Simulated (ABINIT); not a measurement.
**Geometry relaxation, with input and output: Pb (part 4 of 4)**

The same run, continued: Pb (P6₃/mmc, 2 atoms in the cell); Kohn-Sham DFT of a periodic cell, LDA, JTH PAW LDA v2.0, no spin polarisation (ABINIT 10.8.3); cutoff 598.65 eV, 9×9×5 k-mesh, fermi-dirac of 0.05 eV. The structure derives from an entry of the Crystallography Open Database.

Geometry of the input (Å; fractional positions):
```
3.4800  0.0000  0.0000
-1.7400  3.0138  0.0000
0.0000  0.0000  5.5900
Pb 0.6667  0.3333  0.7500
Pb 0.3333  0.6667  0.2500
```

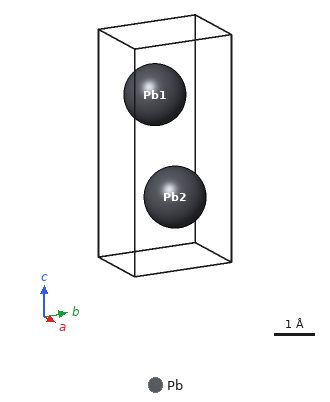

The geometry at step 5 of the log (spheres-only view of the cell of the calculation, seen slightly off an axis; atoms are numbered from 1 in the order of the input).

### Output, continued
```
--------------------------------------------------------------------------------

---SELF-CONSISTENT-FIELD CONVERGENCE--------------------------------------------

--- !BeginCycle
iteration_state: {dtset: 1, itime: 9, icycle: 1, }
solver: {iscf: 17, nstep: 100, nline: 4, wfoptalg: 10, }
tolerances: {tolvrs: 1.00E-09, }
...

     iter   Etot(hartree)      deltaE(h)  residm     nres2
 ETOT  1  -122.79769639014    -1.228E+02 1.587E+03 1.859E-01
 ETOT  2  -122.79710771271     5.887E-04 3.327E+00 8.063E-03
 ETOT  3  -122.79712093184    -1.322E-05 4.768E-01 2.258E-03
 ETOT  4  -122.79712387269    -2.941E-06 5.730E-02 8.502E-06
 ETOT  5  -122.79712431992    -4.472E-07 3.404E-02 4.247E-06
 ETOT  6  -122.79712432650    -6.580E-09 1.806E-05 6.829E-07
 ETOT  7  -122.79712432760    -1.106E-09 6.031E-08 3.382E-08
 ETOT  8  -122.79712432739     2.108E-10 2.200E-08 3.193E-09
 ETOT  9  -122.79712432741    -2.389E-11 2.293E-09 7.777E-10

 At SCF step    9       nres2   =  7.78E-10 < tolvrs=  1.00E-09 =>converged.

 Cartesian components of stress tensor (hartree/bohr^3)
  sigma(1 1)=  8.90420670E-07  sigma(3 2)=  0.00000000E+00
  sigma(2 2)=  8.90420379E-07  sigma(3 1)=  0.00000000E+00
  sigma(3 3)=  6.06069234E-06  sigma(2 1)=  0.00000000E+00

--- !ResultsGS
iteration_state: {dtset: 1, itime: 9, icycle: 1, }
comment   : Summary of ground state results
lattice_vectors:
- [  6.4126511,   0.0000000,   0.0000000, ]
- [ -3.2063255,   5.5535187,   0.0000000, ]
- [  0.0000000,   0.0000000,  10.9723517, ]
lattice_lengths: [   6.41265,    6.41265,   10.97235, ]
lattice_angles: [ 90.000,  90.000, 120.000, ] # degrees, (23, 13, 12)
lattice_volume:   3.9075592E+02
convergence: {deltae: -2.389E-11, res2:  7.777E-10, residm:  2.293E-09, diffor: null, }
etotal    :  -1.22797124E+02
entropy   :   0.00000000E+00
fermie    :   2.79096380E-01
cartesian_stress_tensor: # hartree/bohr^3
- [  8.90420670E-07,   0.00000000E+00,   0.00000000E+00, ]
- [  0.00000000E+00,   8.90420379E-07,   0.00000000E+00, ]
- [  0.00000000E+00,   0.00000000E+00,   6.06069234E-06, ]
pressure_GPa:  -7.6902E-02
xred      :
- [  6.6667E-01,   3.3333E-01,   7.5000E-01, Pb]
- [  3.3333E-01,   6.6667E-01,   2.5000E-01, Pb]
cartesian_forces: # hartree/bohr
- [ -3.14921846E-29,   6.06067375E-30,  -0.00000000E+00, ]
- [  3.14921846E-29,  -6.06067375E-30,  -0.00000000E+00, ]
force_length_stats: {min:   3.20700710E-29, max:   3.20700710E-29, mean:   3.20700710E-29, }
...

 Integrated electronic density in atomic spheres:
 ------------------------------------------------
 Atom  Sphere_radius  Integrated_density
    1        2.40264         11.40293464
    2        2.40264         11.40293464

---OUTPUT-----------------------------------------------------------------------

 Cartesian coordinates (xcart) [bohr]
  3.20632554422952E+00  1.85117291610375E+00  8.22926375738649E+00
 -5.06344302597061E-16  3.70234583220750E+00  2.74308791912883E+00
 Reduced coordinates (xred)
  6.66666666666666E-01  3.33333333333333E-01  7.50000000000000E-01
  3.33333333333333E-01  6.66666666666666E-01  2.50000000000000E-01
 Cartesian forces (fcart) [Ha/bohr]; max,rms= 3.14922E-29 1.85157E-29 (free atoms)
 -3.14921845818228E-29  6.06067374845269E-30 -0.00000000000000E+00
  3.14921845818228E-29 -6.06067374845269E-30 -0.00000000000000E+00
 Gradient of E wrt nuclear positions in reduced coordinates (gred)
  2.01948391736579E-28 -1.34632261157719E-28 -0.00000000000000E+00
 -2.01948391736579E-28  1.34632261157719E-28 -0.00000000000000E+00
 Scale of Primitive Cell (acell) [bohr]
  6.41265108845904E+00  6.41265108854546E+00  1.09723516765153E+01
 Real space primitive translations (rprimd) [bohr]
  6.41265108845904E+00  0.00000000000000E+00  0.00000000000000E+00
 -3.20632554422952E+00  5.55351874831125E+00  0.00000000000000E+00
  0.00000000000000E+00  0.00000000000000E+00  1.09723516765153E+01
 Unitary Cell Volume (ucvol) [Bohr^3]=  3.90755924899887E+02
 Angles (23,13,12)= [degrees]
  9.00000000000000E+01  9.00000000000000E+01  1.19999999999554E+02
 Lengths [Bohr]
  6.41265108845904E+00  6.41265108854546E+00  1.09723516765153E+01
 Stress tensor in cartesian coordinates (strten) [Ha/bohr^3]
  8.90420669679565E-07  0.00000000000000E+00  0.00000000000000E+00
  0.00000000000000E+00  8.90420379302467E-07  0.00000000000000E+00
  0.00000000000000E+00  0.00000000000000E+00  6.06069233804844E-06
 Total energy (etotal) [Ha]= -1.22797124327414E+02

 Difference of energy with previous step (new-old):
           Absolute (Ha)=-1.79024E-05
           Relative     =-1.45788E-07

--- Iteration: (10/60) Internal Cycle: (1/1)
--------------------------------------------------------------------------------

---SELF-CONSISTENT-FIELD CONVERGENCE--------------------------------------------

--- !BeginCycle
iteration_state: {dtset: 1, itime: 10, icycle: 1, }
solver: {iscf: 17, nstep: 100, nline: 4, wfoptalg: 10, }
tolerances: {tolvrs: 1.00E-09, }
...

     iter   Etot(hartree)      deltaE(h)  residm     nres2
 ETOT  1  -122.79718246136    -1.228E+02 5.945E+00 2.538E-02
 ETOT  2  -122.79712954988     5.291E-05 3.252E-02 2.312E-03
 ETOT  3  -122.79712662730     2.923E-06 1.534E-03 2.651E-04
 ETOT  4  -122.79712649456     1.327E-07 8.208E-04 1.540E-05
 ETOT  5  -122.79712689783    -4.033E-07 5.587E-05 1.063E-05
 ETOT  6  -122.79712689598     1.847E-09 4.335E-06 4.862E-06
 ETOT  7  -122.79712688946     6.520E-09 5.501E-07 1.418E-06
 ETOT  8  -122.79712688895     5.061E-10 1.714E-07 6.917E-07
 ETOT  9  -122.79712688889     6.250E-11 8.308E-09 4.076E-07
 ETOT 10  -122.79712688803     8.570E-10 2.427E-08 1.900E-08
 ETOT 11  -122.79712688813    -9.821E-11 5.243E-10 1.514E-08
 ETOT 12  -122.79712688811     1.940E-11 4.422E-10 3.460E-09
 ETOT 13  -122.79712688812    -5.187E-12 1.024E-10 6.406E-10

 At SCF step   13       nres2   =  6.41E-10 < tolvrs=  1.00E-09 =>converged.

 Cartesian components of stress tensor (hartree/bohr^3)
  sigma(1 1)= -5.38922525E-08  sigma(3 2)=  0.00000000E+00
  sigma(2 2)= -5.38925437E-08  sigma(3 1)=  0.00000000E+00
  sigma(3 3)=  2.94714429E-07  sigma(2 1)=  0.00000000E+00

--- !ResultsGS
iteration_state: {dtset: 1, itime: 10, icycle: 1, }
comment   : Summary of ground state results
lattice_vectors:
- [  6.4147245,   0.0000000,   0.0000000, ]
- [ -3.2073622,   5.5553144,   0.0000000, ]
- [  0.0000000,   0.0000000,  10.9488577, ]
lattice_lengths: [   6.41472,    6.41472,   10.94886, ]
lattice_angles: [ 90.000,  90.000, 120.000, ] # degrees, (23, 13, 12)
lattice_volume:   3.9017143E+02
convergence: {deltae: -5.187E-12, res2:  6.406E-10, residm:  1.024E-10, diffor: null, }
etotal    :  -1.22797127E+02
entropy   :   0.00000000E+00
fermie    :   2.79773647E-01
cartesian_stress_tensor: # hartree/bohr^3
- [ -5.38922525E-08,   0.00000000E+00,   0.00000000E+00, ]
- [  0.00000000E+00,  -5.38925437E-08,   0.00000000E+00, ]
- [  0.00000000E+00,   0.00000000E+00,   2.94714429E-07, ]
pressure_GPa:  -1.8332E-03
xred      :
- [  6.6667E-01,   3.3333E-01,   7.5000E-01, Pb]
- [  3.3333E-01,   6.6667E-01,   2.5000E-01, Pb]
cartesian_forces: # hartree/bohr
- [ -2.09880037E-29,   1.21174296E-29,  -0.00000000E+00, ]
- [  2.09880037E-29,  -1.21174296E-29,  -0.00000000E+00, ]
force_length_stats: {min:   2.42348592E-29, max:   2.42348592E-29, mean:   2.42348592E-29, }
...

 Integrated electronic density in atomic spheres:
 ------------------------------------------------
 Atom  Sphere_radius  Integrated_density
    1        2.40264         11.40877071
    2        2.40264         11.40877071

---OUTPUT-----------------------------------------------------------------------

 Cartesian coordinates (xcart) [bohr]
  3.20736224068469E+00  1.85177145308122E+00  8.21164330173278E+00
 -8.02902527015867E-16  3.70354290616244E+00  2.73721443391093E+00
 Reduced coordinates (xred)
  6.66666666666666E-01  3.33333333333333E-01  7.50000000000000E-01
  3.33333333333333E-01  6.66666666666666E-01  2.50000000000000E-01
 Cartesian forces (fcart) [Ha/bohr]; max,rms= 2.09880E-29 1.39920E-29 (free atoms)
 -2.09880037012874E-29  1.21174295864734E-29 -0.00000000000000E+00
  2.09880037012874E-29 -1.21174295864734E-29 -0.00000000000000E+00
 Gradient of E wrt nuclear positions in reduced coordinates (gred)
  1.34632261157719E-28 -1.34632261157719E-28 -0.00000000000000E+00
 -1.34632261157719E-28  1.34632261157719E-28 -0.00000000000000E+00
 Scale of Primitive Cell (acell) [bohr]
  6.41472448136937E+00  6.41472448145582E+00  1.09488577356437E+01
 Real space primitive translations (rprimd) [bohr]
  6.41472448136937E+00  0.00000000000000E+00  0.00000000000000E+00
 -3.20736224068469E+00  5.55531435924366E+00  0.00000000000000E+00
  0.00000000000000E+00  0.00000000000000E+00  1.09488577356437E+01
 Unitary Cell Volume (ucvol) [Bohr^3]=  3.90171425173539E+02
 Angles (23,13,12)= [degrees]
  9.00000000000000E+01  9.00000000000000E+01  1.19999999999554E+02
 Lengths [Bohr]
  6.41472448136937E+00  6.41472448145582E+00  1.09488577356437E+01
 Stress tensor in cartesian coordinates (strten) [Ha/bohr^3]
 -5.38922525113172E-08  0.00000000000000E+00  0.00000000000000E+00
  0.00000000000000E+00 -5.38925437245513E-08  0.00000000000000E+00
  0.00000000000000E+00  0.00000000000000E+00  2.94714428521192E-07
 Total energy (etotal) [Ha]= -1.22797126888118E+02

 Difference of energy with previous step (new-old):
           Absolute (Ha)=-2.56070E-06
           Relative     =-2.08531E-08

 At Broyd/MD step  10, gradients are converged :
  max grad (force/stress) = 2.9471E-05 < tolmxf= 5.0000E-05 ha/bohr (free atoms)

================================================================================

 ----iterations are completed or convergence reached----

 Mean square residual over all n,k,spin=   11.674E-13; max=  10.237E-11
 reduced coordinates (array xred) for    2 atoms
       0.666666666667      0.333333333333      0.750000000000
       0.333333333333      0.666666666667      0.250000000000
 rms dE/dt=  1.3463E-28; max dE/dt=  1.3463E-28; dE/dt below (all hartree)
    1       0.000000000000     -0.000000000000      0.000000000000
    2      -0.000000000000      0.000000000000      0.000000000000

 cartesian coordinates (angstrom) at end:
    1      1.69726300372968     0.97991525210653     4.34541449639328
    2     -0.00000000000000     1.95983050421306     1.44847149879776

 cartesian forces (hartree/bohr) at end:
    1     -0.00000000000000     0.00000000000000    -0.00000000000000
    2      0.00000000000000    -0.00000000000000    -0.00000000000000
 frms,max,avg= 1.3992002E-29 2.0988004E-29   0.000E+00  0.000E+00  0.000E+00 h/b

 cartesian forces (eV/Angstrom) at end:
    1     -0.00000000000000     0.00000000000000    -0.00000000000000
    2      0.00000000000000    -0.00000000000000    -0.00000000000000
 frms,max,avg= 7.1949770E-28 1.0792465E-27   0.000E+00  0.000E+00  0.000E+00 e/A
 length scales=  6.414724481369  6.414724481456 10.948857735644 bohr
              =  3.394526007459  3.394526007505  5.793885995191 angstroms
 Fermi (or HOMO) energy (hartree) =   0.27977   Average Vxc (hartree)=  -0.36002
 Eigenvalues (hartree) for nkpt=  36  k points:
 kpt#   1, nband= 18, wtk=  0.00247, kpt=  0.0000  0.0000  0.0000 (reduced coord)
  -0.34309   -0.34234   -0.34112   -0.34112   -0.34035   -0.34035   -0.33611   -0.33611
  -0.33032   -0.33032   -0.16223   -0.03408    0.11795    0.51510    0.51510    0.53898
   0.57856    0.57856
      occupation numbers for kpt#   1
   2.00000    2.00000    2.00000    2.00000    2.00000    2.00000    2.00000    2.00000
   2.00000    2.00000    2.00000    2.00000    2.00000    0.00000    0.00000    0.00000
   0.00000    0.00000
 prteigrs : prtvol=0 or 1, do not print more k-points.

 Fermi (or HOMO) energy (eV) =   7.61303   Average Vxc (eV)=  -9.79673
 Eigenvalues (   eV  ) for nkpt=  36  k points:
 kpt#   1, nband= 18, wtk=  0.00247, kpt=  0.0000  0.0000  0.0000 (reduced coord)
  -9.33607   -9.31559   -9.28245   -9.28245   -9.26151   -9.26151   -9.14598   -9.14598
  -8.98853   -8.98853   -4.41456   -0.92739    3.20949   14.01656   14.01656   14.66647
  15.74332   15.74332
 prteigrs : prtvol=0 or 1, do not print more k-points.

--- !EnergyTerms
iteration_state     : {dtset: 1, itime: 10, icycle: 1, }
comment             : Components of total free energy in Hartree
kinetic             :  1.01532500583097E+01
hartree             :  3.40264506719346E+01
xc                  : -5.06515084676671E+00
Ewald energy        : -9.75782944215510E+01
psp_core            :  3.16168652279188E+00
local_psp           : -1.12157737545424E+02
PAW spherical_terms :  4.46630850700221E+01
internal            : -1.22796710490683E+02
'-kT*entropy'       : -4.17879872321437E-04
total_energy        : -1.22797128370556E+02
total_energy_eV     : -3.34148008998850E+03
...

--- !EnergyTermsDC
iteration_state     : {dtset: 1, itime: 10, icycle: 1, }
comment             : '"Double-counting" decomposition of free energy'
band_energy         : -6.01611948129253E+00
Ewald energy        : -9.75782944215510E+01
psp_core            :  3.16168652279188E+00
xc_dc               : -3.36143850789943E+01
PAW spherical_terms :  1.12504034508001E+01
internal            : -1.22796709008246E+02
'-kT*entropy'       : -4.17879872321437E-04
total_energy_dc     : -1.22797126888118E+02
total_energy_dc_eV  : -3.34148004964932E+03
...

--- !EnergyTermsWithPAWCore
iteration_state     : {dtset: 1, itime: 10, icycle: 1, }
comment             : 'Components of total free energy, including PAW core contributions'
Total energy        : -4.17416965258535E+04
Total energy DC     : -4.17416965243711E+04
Total energy (eV)   : -1.13584942672752E+06
Total energy DC (eV): -1.13584942668718E+06
...

 Cartesian components of stress tensor (hartree/bohr^3)
  sigma(1 1)= -5.38922525E-08  sigma(3 2)=  0.00000000E+00
  sigma(2 2)= -5.38925437E-08  sigma(3 1)=  0.00000000E+00
  sigma(3 3)=  2.94714429E-07  sigma(2 1)=  0.00000000E+00

-Cartesian components of stress tensor (GPa)         [Pressure= -1.8332E-03 GPa]
- sigma(1 1)= -1.58556481E-03  sigma(3 2)=  0.00000000E+00
- sigma(2 2)= -1.58557338E-03  sigma(3 1)=  0.00000000E+00
- sigma(3 3)=  8.67079785E-03  sigma(2 1)=  0.00000000E+00

== END DATASET(S) ==============================================================
================================================================================

 -outvars: echo values of variables after computation  --------
            acell      6.4147244814E+00  6.4147244815E+00  1.0948857736E+01 Bohr
           etotal     -1.2279712689E+02
            fcart     -2.0988003701E-29  1.2117429586E-29 -0.0000000000E+00
                       2.0988003701E-29 -1.2117429586E-29 -0.0000000000E+00
            rprim      1.0000000000E+00  0.0000000000E+00  0.0000000000E+00
                      -4.9999999999E-01  8.6602540379E-01  0.0000000000E+00
                       0.0000000000E+00  0.0000000000E+00  1.0000000000E+00
           strten     -5.3892252511E-08 -5.3892543725E-08  2.9471442852E-07
                       0.0000000000E+00  0.0000000000E+00  0.0000000000E+00
           xangst      1.6972630037E+00  9.7991525211E-01  4.3454144964E+00
                      -4.2487771958E-16  1.9598305042E+00  1.4484714988E+00
             xred      6.6666666667E-01  3.3333333333E-01  7.5000000000E-01
                       3.3333333333E-01  6.6666666667E-01  2.5000000000E-01
 Calculation completed.
```

### Trajectory as extended XYZ (Å, eV, eV/Å), 10 frames, from step=0 to step=9
```
2
Lattice="3.4800 0.0000 0.0000 -1.7400 3.0138 0.0000 0.0000 0.0000 5.5900" Properties=species:S:1:pos:R:3:forces:R:3 step=0 energy=-3341.45042
Pb    1.7400    1.0046    4.1925    0.0000   0.0000   0.0000
Pb    0.0000    2.0092    1.3975    0.0000   0.0000   0.0000
2
Lattice="3.4742 0.0000 0.0000 -1.7371 3.0088 0.0000 0.0000 0.0000 5.6007" Properties=species:S:1:pos:R:3:forces:R:3 step=1 energy=-3341.45364
Pb    1.7371    1.0029    4.2005    0.0000   0.0000   0.0000
Pb    0.0000    2.0059    1.4002    0.0000   0.0000   0.0000
2
Lattice="2.5274 0.0000 0.0000 -1.2637 2.1888 0.0000 0.0000 0.0000 7.8899" Properties=species:S:1:pos:R:3:forces:R:3 step=2 energy=-3332.93920
Pb    1.2637    0.7296    5.9174    0.0000   0.0000   0.0000
Pb    0.0000    1.4592    1.9725    0.0000   0.0000   0.0000
2
Lattice="3.4506 0.0000 0.0000 -1.7253 2.9883 0.0000 0.0000 0.0000 5.7183" Properties=species:S:1:pos:R:3:forces:R:3 step=3 energy=-3341.46972
Pb    1.7253    0.9961    4.2887    0.0000   0.0000   0.0000
Pb    0.0000    1.9922    1.4296    0.0000   0.0000   0.0000
2
Lattice="3.4500 0.0000 0.0000 -1.7250 2.9878 0.0000 0.0000 0.0000 5.7275" Properties=species:S:1:pos:R:3:forces:R:3 step=4 energy=-3341.47003
Pb    1.7250    0.9959    4.2956    0.0000   0.0000   0.0000
Pb    0.0000    1.9919    1.4319    0.0000   0.0000   0.0000
2
Lattice="3.4423 0.0000 0.0000 -1.7211 2.9811 0.0000 0.0000 0.0000 5.7610" Properties=species:S:1:pos:R:3:forces:R:3 step=5 energy=-3341.47238
Pb    1.7211    0.9937    4.3208    0.0000   0.0000   0.0000
Pb    0.0000    1.9874    1.4403    0.0000   0.0000   0.0000
2
Lattice="3.4190 0.0000 0.0000 -1.7095 2.9610 0.0000 0.0000 0.0000 5.8091" Properties=species:S:1:pos:R:3:forces:R:3 step=6 energy=-3341.47710
Pb    1.7095    0.9870    4.3568    0.0000   0.0000   0.0000
Pb    0.0000    1.9740    1.4523    0.0000   0.0000   0.0000
2
Lattice="3.3991 0.0000 0.0000 -1.6995 2.9437 0.0000 0.0000 0.0000 5.8197" Properties=species:S:1:pos:R:3:forces:R:3 step=7 energy=-3341.47949
Pb    1.6995    0.9812    4.3648    0.0000   0.0000   0.0000
Pb    0.0000    1.9625    1.4549    0.0000   0.0000   0.0000
2
Lattice="3.3934 0.0000 0.0000 -1.6967 2.9388 0.0000 0.0000 0.0000 5.8063" Properties=species:S:1:pos:R:3:forces:R:3 step=8 energy=-3341.47998
Pb    1.6967    0.9796    4.3547    0.0000   0.0000   0.0000
Pb    0.0000    1.9592    1.4516    0.0000   0.0000   0.0000
2
Lattice="3.3945 0.0000 0.0000 -1.6973 2.9397 0.0000 0.0000 0.0000 5.7939" Properties=species:S:1:pos:R:3:forces:R:3 step=9 energy=-3341.48005
Pb    1.6973    0.9799    4.3454    0.0000   0.0000   0.0000
Pb    0.0000    1.9598    1.4485    0.0000   0.0000   0.0000
```

### Results in brief

- outcome: converged
- space group (tolerance 0.01 Å): P6₃/mmc (194)
- electrons treated: 28
- free energy: −3341.4800 eV
- Fermi energy: 7.613 eV
- gap on the k-point mesh: none (metallic)
- pressure: 0.00 GPa
- final volume: 57.82 Å³
- largest force (length of the vector) at the end: under 0.001 eV/Å
- final cell: a = 3.395 Å, b = 3.395 Å, c = 5.794 Å, α = 90.00°, β = 90.00°, γ = 120.00°
- hardware: 1 thread of Intel Xeon (Sapphire Rapids), 32 GiB of memory available, shared host
- wall time: 8.7 min
- peak memory: 0.16 GiB

Spin–orbit coupling is left out, which matters for Pb.
